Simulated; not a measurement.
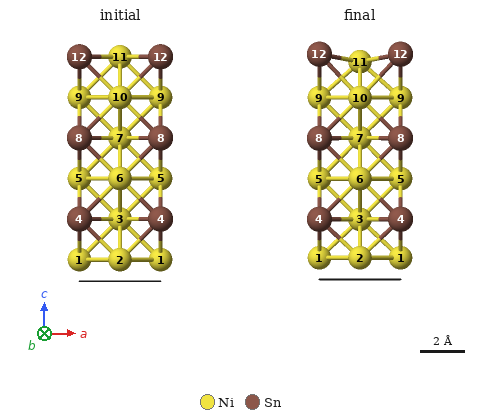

The structure of a slab of composition Ni3Sn (cut from the Pm-3m phase) before (left) and after (right) a relaxation, at one scale.

A ball-and-stick model of the 1 × 2 repeat of the cell, outlined in the plane, without the vacuum, seen along the b axis.

Case: (1 0 0) slab, atoms relaxed. The slab is the (1 0 0) face of Ni3Sn.

The calculation used DFT PBE, scalar-relativistic, plane waves, PAW. Settings: plane-wave cutoff 420 eV; k-point mesh 9 × 9 × 1; occupations gaussian; smearing width 0.1 eV; no spin polarisation; dipole correction; atoms relaxed in a fixed cell; force threshold 0.02 eV/Å; at most 60 steps.

Describe what moved and what it gained.

Answer. Over 3 accepted moves (4 points after the start) the energy falls by 0.171 eV per cell of the calculation. The largest force component goes from 0.75 to 0.018 eV/Å. 1 step only repeated the SCF at the same geometry. The atom that moves furthest relative to the layer's centre is Ni11 (0.22 Å along the normal (−c)). Largest moves by element: Ni 0.22 Å, Sn 0.12 Å. The cell stays as it was. Among the contacts that change: Ni10–Ni11 2.641 → 2.494 Å, Ni10–Sn12 2.641 → 2.734 Å, Ni1–Ni3 2.641 → 2.572 Å, Ni1–Sn4 2.641 → 2.575 Å.

Limits of the set-up: an element that often carries a moment was run without spin polarisation.

The PBE relaxation behind this (12 atoms in its input) took 1.8 min of wall time on 4 threads of Intel Xeon Platinum 8259CL (Skylake/Cascade Lake), with a peak memory of 1.4 GiB. The command was `dft run input.yaml --threads 4 --pin off --max-ram 10240MiB --backend cpu --events-out ev --progress --plain --runs-dir out`. The host was shared with other jobs. The program was a development build.
